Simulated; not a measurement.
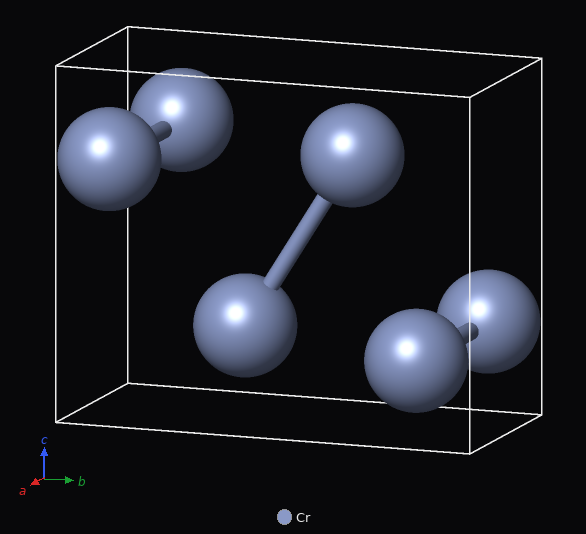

An orthographic ball-and-stick view of the structure, slightly off an axis. Lines trace the edges of the conventional unit cell.

The box has a = 2.294 Å, b = 4.934 Å, c = 4.064 Å, α = 90.00°, β = 90.00°, γ = 90.00°.

> How many atoms count towards one cell?

4 (chromium), counting shared atoms by their share.

> Give the crystal system and centring.

Base-centred orthorhombic.

> Which of the 230 space groups is it?

Cmcm (No. 63), with Cr on 4c.

The model was built from a structure listed in the Materials Project. Earlier steps of the study may have refined or changed the cell and positions. The program was used for an electronic-structure calculation on it.

Run time: the r2SCAN single point behind this (2 atoms in its input) took 37 s (wall time) on 2 threads (processor not recorded). The program was a development build.
